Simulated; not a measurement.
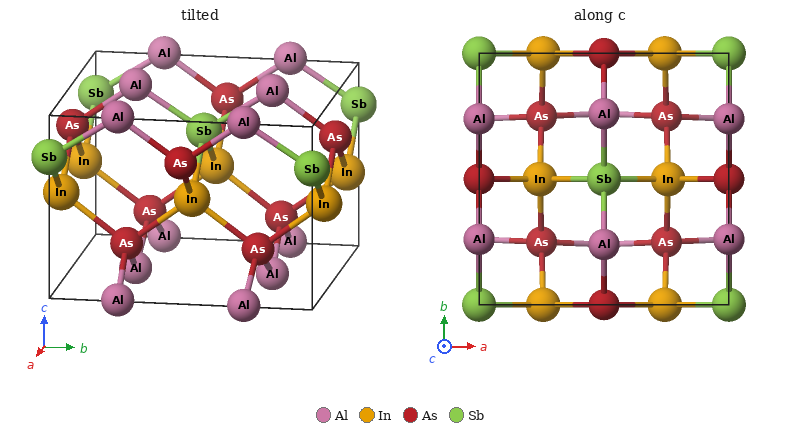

An orthographic ball-and-stick view of the structure, slightly off an axis and along the c axis. One conventional unit cell is outlined, and atoms on its boundary appear in each equivalent place.

Al$_{2}$In$_{2}$SbAs$_{3}$, space group Cmm2 (No. 35), a = 8.55 Å, b = 8.60 Å, c = 6.08 Å, α = 90.00°, β = 90.00°, γ = 90.00°.

Results below were computed with DFT PBE, scalar-relativistic, plane waves, PAW; the settings were a kinetic-energy cutoff of 420 eV, k-points about 0.17 Å⁻¹ apart, Gaussian smearing of 0.01 eV, no spin polarisation.

How large a gap does the method give, if there is one?

Answer. A semiconductor at this level, with a gap of 0.12 eV on the k-mesh (the true edges may lie between mesh points, so the gap can be somewhat smaller).

The initial geometry was a structure listed in the Materials Project, with elements exchanged, so it need not be a known form of the compound. This is the structure after a relaxation with DFT PBE, scalar-relativistic, plane waves, PAW.

Time and hardware: the PBE cell relaxation behind this (8 atoms in its input) took 3.4 min (wall time) on one thread of Intel Xeon 6975P-C (Granite Rapids), with a peak memory of 0.81 GiB. The host was shared with other jobs. The program was a development build.
